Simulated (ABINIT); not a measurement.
Geometry relaxation, with input and output: CsBr (part 3 of 3)

CsBr (2 atoms in the cell); Kohn-Sham DFT of a periodic cell, LDA, PseudoDojo NC SR LDA v0.4.1 standard, no spin polarisation (ABINIT 10.8.3); cutoff 653.07 eV, 4×4×4 k-mesh, fermi-dirac of 0.05 eV. The structure derives from a Materials Project entry.

Geometry of the input (Å; fractional positions):
```
4.3256  0.0000  0.0000
0.0000  4.3256  0.0000
0.0000  0.0000  4.3256
Cs 0.0000  0.0000  0.0000
Br 0.5000  0.5000  0.5000
```

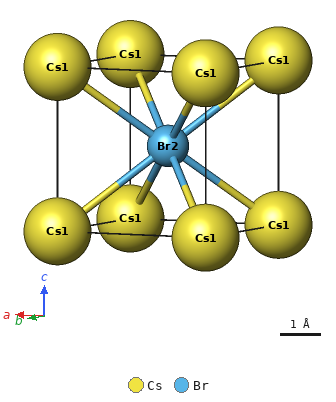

**Figure 1.** The geometry at step 3 of the log (ball-and-stick view of the cell of the calculation, seen at an oblique angle; atoms are numbered from 1 in the order of the input).

## Output, continued
```
--- !ResultsGS
iteration_state: {dtset: 1, itime: 5, icycle: 1, }
comment   : Summary of ground state results
lattice_vectors:
- [  7.8225812,   0.0000000,   0.0000000, ]
- [  0.0000000,   7.8225812,   0.0000000, ]
- [  0.0000000,   0.0000000,   7.8225812, ]
lattice_lengths: [   7.82258,    7.82258,    7.82258, ]
lattice_angles: [ 90.000,  90.000,  90.000, ] # degrees, (23, 13, 12)
lattice_volume:   4.7868546E+02
convergence: {deltae: -8.100E-13, res2:  5.776E-13, residm:  1.166E-10, diffor: null, }
etotal    :  -3.93556517E+01
entropy   :   0.00000000E+00
fermie    :   1.79277026E-01
cartesian_stress_tensor: # hartree/bohr^3
- [  4.55102159E-07,   0.00000000E+00,   0.00000000E+00, ]
- [  0.00000000E+00,   4.55102159E-07,   0.00000000E+00, ]
- [  0.00000000E+00,   0.00000000E+00,   4.55102159E-07, ]
pressure_GPa:  -1.3390E-02
xred      :
- [  0.0000E+00,   0.0000E+00,   0.0000E+00, Cs]
- [  5.0000E-01,   5.0000E-01,   5.0000E-01, Br]
cartesian_forces: # hartree/bohr
- [ -0.00000000E+00,  -0.00000000E+00,  -0.00000000E+00, ]
- [ -0.00000000E+00,  -0.00000000E+00,  -0.00000000E+00, ]
force_length_stats: {min:   0.00000000E+00, max:   0.00000000E+00, mean:   0.00000000E+00, }
...

 Integrated electronic density in atomic spheres:
 ------------------------------------------------
 Atom  Sphere_radius  Integrated_density
    1        2.00000          4.46694472
    2        2.00000          4.22401653

---OUTPUT-----------------------------------------------------------------------

 Cartesian coordinates (xcart) [bohr]
  0.00000000000000E+00  0.00000000000000E+00  0.00000000000000E+00
  3.91129058755327E+00  3.91129058755327E+00  3.91129058755327E+00
 Reduced coordinates (xred)
  0.00000000000000E+00  0.00000000000000E+00  0.00000000000000E+00
  5.00000000000000E-01  5.00000000000000E-01  5.00000000000000E-01
 Cartesian forces (fcart) [Ha/bohr]; max,rms= 0.00000E+00 0.00000E+00 (free atoms)
 -0.00000000000000E+00 -0.00000000000000E+00 -0.00000000000000E+00
 -0.00000000000000E+00 -0.00000000000000E+00 -0.00000000000000E+00
 Gradient of E wrt nuclear positions in reduced coordinates (gred)
  0.00000000000000E+00  0.00000000000000E+00  0.00000000000000E+00
  0.00000000000000E+00  0.00000000000000E+00  0.00000000000000E+00
 Scale of Primitive Cell (acell) [bohr]
  7.82258117510654E+00  7.82258117510654E+00  7.82258117510654E+00
 Real space primitive translations (rprimd) [bohr]
  7.82258117510654E+00  0.00000000000000E+00  0.00000000000000E+00
  0.00000000000000E+00  7.82258117510654E+00  0.00000000000000E+00
  0.00000000000000E+00  0.00000000000000E+00  7.82258117510654E+00
 Unitary Cell Volume (ucvol) [Bohr^3]=  4.78685459476380E+02
 Angles (23,13,12)= [degrees]
  9.00000000000000E+01  9.00000000000000E+01  9.00000000000000E+01
 Lengths [Bohr]
  7.82258117510654E+00  7.82258117510654E+00  7.82258117510654E+00
 Stress tensor in cartesian coordinates (strten) [Ha/bohr^3]
  4.55102158553652E-07  0.00000000000000E+00  0.00000000000000E+00
  0.00000000000000E+00  4.55102158552784E-07  0.00000000000000E+00
  0.00000000000000E+00  0.00000000000000E+00  4.55102158553652E-07
 Total energy (etotal) [Ha]= -3.93556517025365E+01

 Difference of energy with previous step (new-old):
           Absolute (Ha)=-1.48710E-05
           Relative     =-3.77862E-07

--- Iteration: ( 6/50) Internal Cycle: (1/1)
--------------------------------------------------------------------------------

---SELF-CONSISTENT-FIELD CONVERGENCE--------------------------------------------

--- !BeginCycle
iteration_state: {dtset: 1, itime: 6, icycle: 1, }
solver: {iscf: 7, nstep: 80, nline: 4, wfoptalg: 0, }
tolerances: {tolvrs: 1.00E-12, }
...

     iter   Etot(hartree)      deltaE(h)  residm     vres2
 ETOT  1  -39.355651521427    -3.936E+01 9.768E-09 1.293E-03
 ETOT  2  -39.355651758023    -2.366E-07 3.632E-10 1.129E-04
 ETOT  3  -39.355651771299    -1.328E-08 3.314E-10 5.652E-06
 ETOT  4  -39.355651772004    -7.053E-10 3.354E-11 1.941E-07
 ETOT  5  -39.355651772017    -1.279E-11 5.652E-11 4.787E-09
 ETOT  6  -39.355651772018    -1.450E-12 1.107E-11 3.982E-10
 ETOT  7  -39.355651772019    -4.832E-13 7.764E-12 8.660E-13

 At SCF step    7       vres2   =  8.66E-13 < tolvrs=  1.00E-12 =>converged.

 Cartesian components of stress tensor (hartree/bohr^3)
  sigma(1 1)= -7.72181594E-09  sigma(3 2)=  0.00000000E+00
  sigma(2 2)= -7.72181594E-09  sigma(3 1)=  0.00000000E+00
  sigma(3 3)= -7.72181594E-09  sigma(2 1)=  0.00000000E+00

--- !ResultsGS
iteration_state: {dtset: 1, itime: 6, icycle: 1, }
comment   : Summary of ground state results
lattice_vectors:
- [  7.8208944,   0.0000000,   0.0000000, ]
- [  0.0000000,   7.8208944,   0.0000000, ]
- [  0.0000000,   0.0000000,   7.8208944, ]
lattice_lengths: [   7.82089,    7.82089,    7.82089, ]
lattice_angles: [ 90.000,  90.000,  90.000, ] # degrees, (23, 13, 12)
lattice_volume:   4.7837586E+02
convergence: {deltae: -4.832E-13, res2:  8.660E-13, residm:  7.764E-12, diffor: null, }
etotal    :  -3.93556518E+01
entropy   :   0.00000000E+00
fermie    :   1.79567669E-01
cartesian_stress_tensor: # hartree/bohr^3
- [ -7.72181594E-09,   0.00000000E+00,   0.00000000E+00, ]
- [  0.00000000E+00,  -7.72181594E-09,   0.00000000E+00, ]
- [  0.00000000E+00,   0.00000000E+00,  -7.72181594E-09, ]
pressure_GPa:   2.2718E-04
xred      :
- [  0.0000E+00,   0.0000E+00,   0.0000E+00, Cs]
- [  5.0000E-01,   5.0000E-01,   5.0000E-01, Br]
cartesian_forces: # hartree/bohr
- [ -0.00000000E+00,  -0.00000000E+00,  -0.00000000E+00, ]
- [ -0.00000000E+00,  -0.00000000E+00,  -0.00000000E+00, ]
force_length_stats: {min:   0.00000000E+00, max:   0.00000000E+00, mean:   0.00000000E+00, }
...

 Integrated electronic density in atomic spheres:
 ------------------------------------------------
 Atom  Sphere_radius  Integrated_density
    1        2.00000          4.46497192
    2        2.00000          4.22251767

---OUTPUT-----------------------------------------------------------------------

 Cartesian coordinates (xcart) [bohr]
  0.00000000000000E+00  0.00000000000000E+00  0.00000000000000E+00
  3.91044717547494E+00  3.91044717547494E+00  3.91044717547494E+00
 Reduced coordinates (xred)
  0.00000000000000E+00  0.00000000000000E+00  0.00000000000000E+00
  5.00000000000000E-01  5.00000000000000E-01  5.00000000000000E-01
 Cartesian forces (fcart) [Ha/bohr]; max,rms= 0.00000E+00 0.00000E+00 (free atoms)
 -0.00000000000000E+00 -0.00000000000000E+00 -0.00000000000000E+00
 -0.00000000000000E+00 -0.00000000000000E+00 -0.00000000000000E+00
 Gradient of E wrt nuclear positions in reduced coordinates (gred)
  0.00000000000000E+00  0.00000000000000E+00  0.00000000000000E+00
  0.00000000000000E+00  0.00000000000000E+00  0.00000000000000E+00
 Scale of Primitive Cell (acell) [bohr]
  7.82089435094988E+00  7.82089435094988E+00  7.82089435094988E+00
 Real space primitive translations (rprimd) [bohr]
  7.82089435094988E+00  0.00000000000000E+00  0.00000000000000E+00
  0.00000000000000E+00  7.82089435094988E+00  0.00000000000000E+00
  0.00000000000000E+00  0.00000000000000E+00  7.82089435094988E+00
 Unitary Cell Volume (ucvol) [Bohr^3]=  4.78375861886599E+02
 Angles (23,13,12)= [degrees]
  9.00000000000000E+01  9.00000000000000E+01  9.00000000000000E+01
 Lengths [Bohr]
  7.82089435094988E+00  7.82089435094988E+00  7.82089435094988E+00
 Stress tensor in cartesian coordinates (strten) [Ha/bohr^3]
 -7.72181594187182E-09  0.00000000000000E+00  0.00000000000000E+00
  0.00000000000000E+00 -7.72181594317287E-09  0.00000000000000E+00
  0.00000000000000E+00  0.00000000000000E+00 -7.72181594187182E-09
 Total energy (etotal) [Ha]= -3.93556517720186E+01

 Difference of energy with previous step (new-old):
           Absolute (Ha)=-6.94821E-08
           Relative     =-1.76549E-09

 At Broyd/MD step   6, gradients are converged :
  max grad (force/stress) = 7.7218E-07 < tolmxf= 2.0000E-05 ha/bohr (free atoms)

================================================================================

 ----iterations are completed or convergence reached----

 Mean square residual over all n,k,spin=   69.788E-15; max=  77.639E-13
 reduced coordinates (array xred) for    2 atoms
       0.000000000000      0.000000000000      0.000000000000
       0.500000000000      0.500000000000      0.500000000000
 rms dE/dt=  0.0000E+00; max dE/dt=  0.0000E+00; dE/dt below (all hartree)
    1       0.000000000000      0.000000000000      0.000000000000
    2       0.000000000000      0.000000000000      0.000000000000

 cartesian coordinates (angstrom) at end:
    1      0.00000000000000     0.00000000000000     0.00000000000000
    2      2.06931952829749     2.06931952829749     2.06931952829749

 cartesian forces (hartree/bohr) at end:
    1     -0.00000000000000    -0.00000000000000    -0.00000000000000
    2     -0.00000000000000    -0.00000000000000    -0.00000000000000
 frms,max,avg= 0.0000000E+00 0.0000000E+00   0.000E+00  0.000E+00  0.000E+00 h/b

 cartesian forces (eV/Angstrom) at end:
    1     -0.00000000000000    -0.00000000000000    -0.00000000000000
    2     -0.00000000000000    -0.00000000000000    -0.00000000000000
 frms,max,avg= 0.0000000E+00 0.0000000E+00   0.000E+00  0.000E+00  0.000E+00 e/A
 length scales=  7.820894350950  7.820894350950  7.820894350950 bohr
              =  4.138639056595  4.138639056595  4.138639056595 angstroms
 Fermi (or HOMO) energy (hartree) =   0.17957   Average Vxc (hartree)=  -0.33498
 Eigenvalues (hartree) for nkpt=  10  k points:
 kpt#   1, nband= 12, wtk=  0.01563, kpt=  0.0000  0.0000  0.0000 (reduced coord)
  -0.65089   -0.38988   -0.15360   -0.15360   -0.15360    0.07347    0.07347    0.07347
   0.23995    0.23995    0.24076    0.41829
      occupation numbers for kpt#   1
   2.00000    2.00000    2.00000    2.00000    2.00000    2.00000    2.00000    2.00000
   0.00000    0.00000    0.00000    0.00000
 prteigrs : prtvol=0 or 1, do not print more k-points.

--- !EnergyTerms
iteration_state     : {dtset: 1, itime: 6, icycle: 1, }
comment             : Components of total free energy in Hartree
kinetic             :  9.61225913920819E+00
hartree             :  3.93116528302101E+00
xc                  : -1.21014958146768E+01
Ewald energy        : -3.00408484931741E+01
psp_core            :  1.06791511256523E+00
local_psp           : -1.75098522185959E+01
non_local_psp       :  5.68520521963387E+00
internal            : -3.93556517720186E+01
'-kT*entropy'       :  1.25327081198538E-15
total_energy        : -3.93556517720186E+01
total_energy_eV     : -1.07092184133072E+03
band_energy         : -2.75815007896732E+00
...

 Cartesian components of stress tensor (hartree/bohr^3)
  sigma(1 1)= -7.72181594E-09  sigma(3 2)=  0.00000000E+00
  sigma(2 2)= -7.72181594E-09  sigma(3 1)=  0.00000000E+00
  sigma(3 3)= -7.72181594E-09  sigma(2 1)=  0.00000000E+00

-Cartesian components of stress tensor (GPa)         [Pressure=  2.2718E-04 GPa]
- sigma(1 1)= -2.27183668E-04  sigma(3 2)=  0.00000000E+00
- sigma(2 2)= -2.27183669E-04  sigma(3 1)=  0.00000000E+00
- sigma(3 3)= -2.27183668E-04  sigma(2 1)=  0.00000000E+00

== END DATASET(S) ==============================================================
================================================================================

 -outvars: echo values of variables after computation  --------
            acell      7.8208943509E+00  7.8208943509E+00  7.8208943509E+00 Bohr
           etotal     -3.9355651772E+01
            fcart     -0.0000000000E+00 -0.0000000000E+00 -0.0000000000E+00
                      -0.0000000000E+00 -0.0000000000E+00 -0.0000000000E+00
           strten     -7.7218159419E-09 -7.7218159432E-09 -7.7218159419E-09
                       0.0000000000E+00  0.0000000000E+00  0.0000000000E+00
           xangst      0.0000000000E+00  0.0000000000E+00  0.0000000000E+00
                       2.0693195283E+00  2.0693195283E+00  2.0693195283E+00
             xred      0.0000000000E+00  0.0000000000E+00  0.0000000000E+00
                       5.0000000000E-01  5.0000000000E-01  5.0000000000E-01
 Calculation completed.
```

## Trajectory as extended XYZ (Å, eV, eV/Å), 6 frames, from step=0 to step=5
```
2
Lattice="4.3256 0.0000 0.0000 0.0000 4.3256 0.0000 0.0000 0.0000 4.3256" Properties=species:S:1:pos:R:3:forces:R:3 step=0 energy=-1070.85059
Cs    0.0000    0.0000    0.0000    0.0000   0.0000   0.0000
Br    2.1628    2.1628    2.1628    0.0000   0.0000   0.0000
2
Lattice="4.3169 0.0000 0.0000 0.0000 4.3169 0.0000 0.0000 0.0000 4.3169" Properties=species:S:1:pos:R:3:forces:R:3 step=1 energy=-1070.85654
Cs    0.0000    0.0000    0.0000    0.0000   0.0000   0.0000
Br    2.1584    2.1584    2.1584    0.0000   0.0000   0.0000
2
Lattice="4.0854 0.0000 0.0000 0.0000 4.0854 0.0000 0.0000 0.0000 4.0854" Properties=species:S:1:pos:R:3:forces:R:3 step=2 energy=-1070.91448
Cs    0.0000    0.0000    0.0000    0.0000   0.0000   0.0000
Br    2.0427    2.0427    2.0427    0.0000   0.0000   0.0000
2
Lattice="4.1516 0.0000 0.0000 0.0000 4.1516 0.0000 0.0000 0.0000 4.1516" Properties=species:S:1:pos:R:3:forces:R:3 step=3 energy=-1070.92143
Cs    0.0000    0.0000    0.0000    0.0000   0.0000   0.0000
Br    2.0758    2.0758    2.0758    0.0000   0.0000   0.0000
2
Lattice="4.1395 0.0000 0.0000 0.0000 4.1395 0.0000 0.0000 0.0000 4.1395" Properties=species:S:1:pos:R:3:forces:R:3 step=4 energy=-1070.92184
Cs    0.0000    0.0000    0.0000    0.0000   0.0000   0.0000
Br    2.0698    2.0698    2.0698    0.0000   0.0000   0.0000
2
Lattice="4.1386 0.0000 0.0000 0.0000 4.1386 0.0000 0.0000 0.0000 4.1386" Properties=species:S:1:pos:R:3:forces:R:3 step=5 energy=-1070.92184
Cs    0.0000    0.0000    0.0000    0.0000   0.0000   0.0000
Br    2.0693    2.0693    2.0693    0.0000   0.0000   0.0000
```

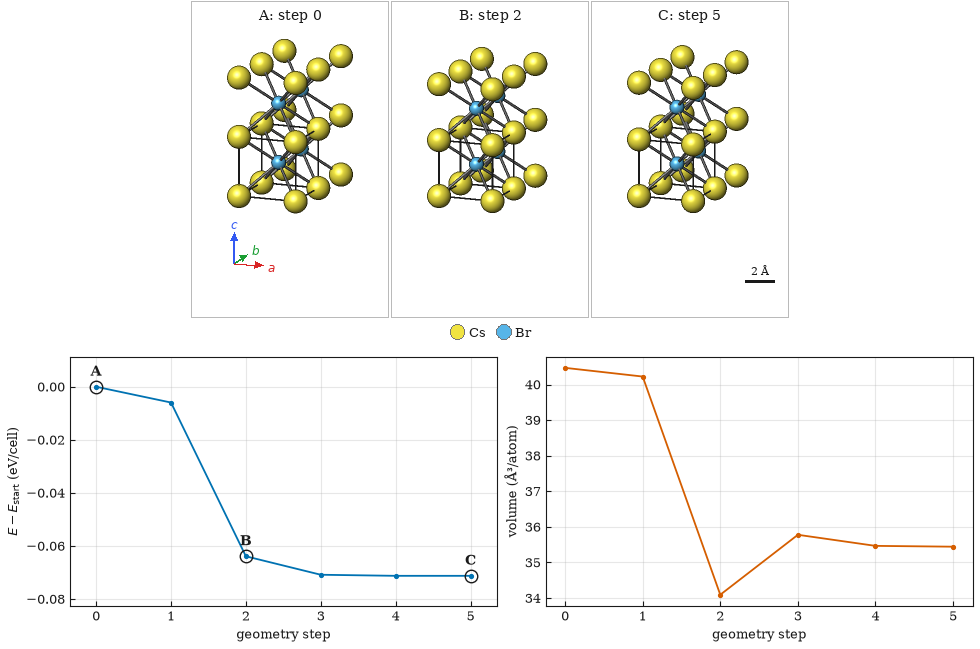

**Figure 2.** Frames of the relaxation (ball-and-stick view of the cell of the calculation, repeated 1 × 2 × 2, seen slightly off an axis) above the curves, on which the letters mark them (steps are counted from 0).

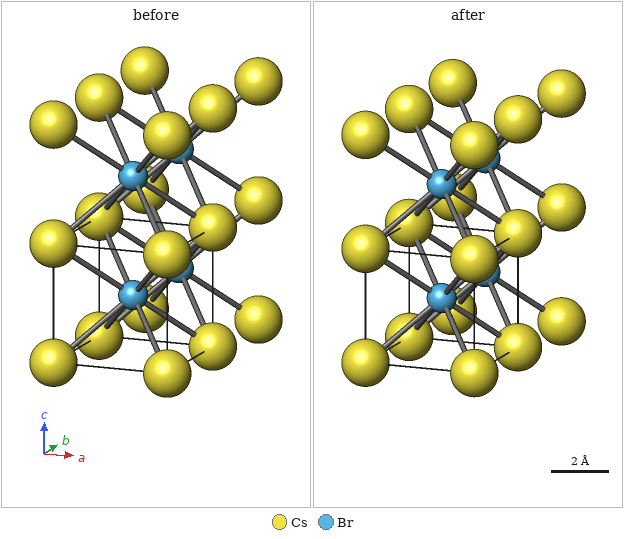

**Figure 3.** Before (left) and after (right) the relaxation, at one scale (ball-and-stick view of the cell of the calculation, repeated 1 × 2 × 2, seen slightly off an axis). No atom moves by more than 0.005 Å relative to the cell. The volume changes by −12.4 %, with a = b = c 4.326 → 4.139 Å (−4.3 %). Among the contacts that change: Cs1–Br2 3.746 → 3.584 Å. The space group stays Pm-3m (No. 221). The energy falls by 71.3 meV per cell of the calculation in 5 geometry steps. All forces vanish by symmetry, so only the cell relaxes. (Atoms are counted from 1 in the order of the input.)

## Results in brief

```tsv
quantity	value
outcome	converged
space group (tolerance 0.01 Å)	Pm-3m (221)
electrons treated	16
free energy	−1070.9218 eV
Fermi energy	4.886 eV
gap on the k-point mesh	4.53 eV
pressure	0.00 GPa
final volume	70.89 Å³
largest force (length of the vector) at the end	under 0.001 eV/Å
final cell	a = 4.139 Å, b = 4.139 Å, c = 4.139 Å, α = 90.00°, β = 90.00°, γ = 90.00°
wall time	68 s
peak memory	0.07 GiB
```

Hardware: one thread of Arm Neoverse V1. The host was shared with other jobs.
